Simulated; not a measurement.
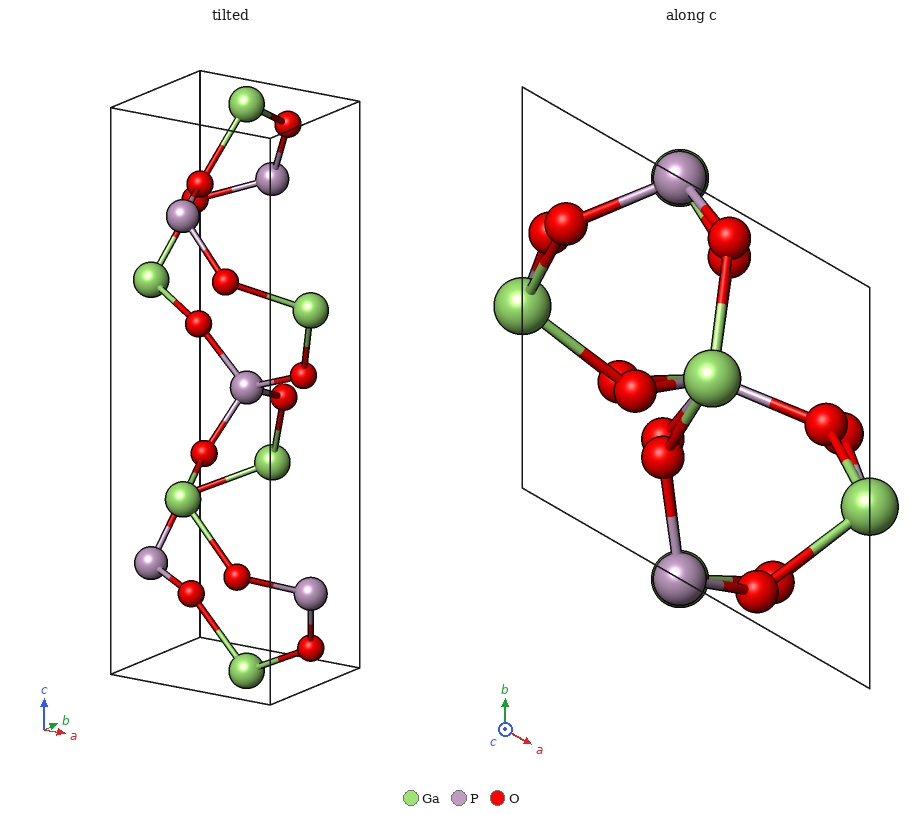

A ball-and-stick rendering, viewed slightly off an axis and along the c axis. The frame is the conventional unit cell; atoms at its boundary are shown with their periodic copies.

- It has the composition GaPO4.
- Its lattice is primitive hexagonal, its space group P3_121 (No. 152).
- Atoms per cell: 18 (3 Ga, 3 P, 12 O).
- About every Ga there are four O in a tetrahedral arrangement. P is linked to four O in a tetrahedral arrangement. The neighbours of O is one Ga and one P in a bent arrangement.
- The bonds build a three-dimensional framework.

The structure was taken from a structure based on an entry of the Crystallography Open Database. It was relaxed at fixed volume with the program, DFT PBE, scalar-relativistic, plane waves, PAW.

The PBE fixed-volume relaxation behind this (18 atoms in its input) took 52 s on 4 threads of Arm Neoverse V2, with a peak memory of 0.79 GiB. The host was shared, and the program was a development build.
